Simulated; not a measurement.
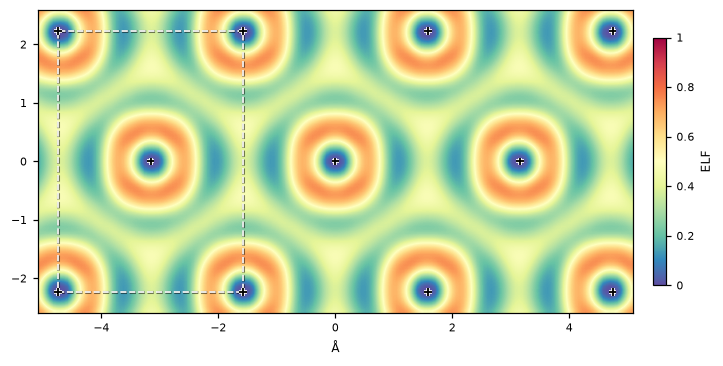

The electron localisation function on a plane through atoms (crosses mark nuclei in the plane).

The calculation used DFT PBE+D3(BJ), scalar-relativistic, plane waves, PAW.

Candidates:
A. LiC36 (cell with a defect), a = 7.39 Å, b = 7.39 Å, c = 7.73 Å, α = 71.46°, β = 61.41°, γ = 60.00°. The program warned that a starting moment wasn't kept; spin-polarised, but the moments vanished.
B. B5HN5 (slab), a = 2.51 Å, b = 2.51 Å, c = 32.23 Å, α = 90.00°, β = 90.00°, γ = 120.00°. The program warned that a starting moment wasn't kept; spin-polarised.
C. W, a = 3.16 Å, b = 3.16 Å, c = 3.16 Å, α = 90.00°, β = 90.00°, γ = 90.00°. Space group Im-3m.

**Which system is this?**

Candidate C: W on the (011) plane of the conventional cell, which holds W. W–W (2.74 Å): the ELF is about 0.40 at the midpoint.

Cost: 3 timed runs behind this took 1.4 s to 4.4 min of wall time each, on 1 to 4 threads of Intel Xeon 6975P-C (Granite Rapids) or Intel Xeon Platinum 8488C (Sapphire Rapids). The hosts were shared with other jobs. The program was a development build.
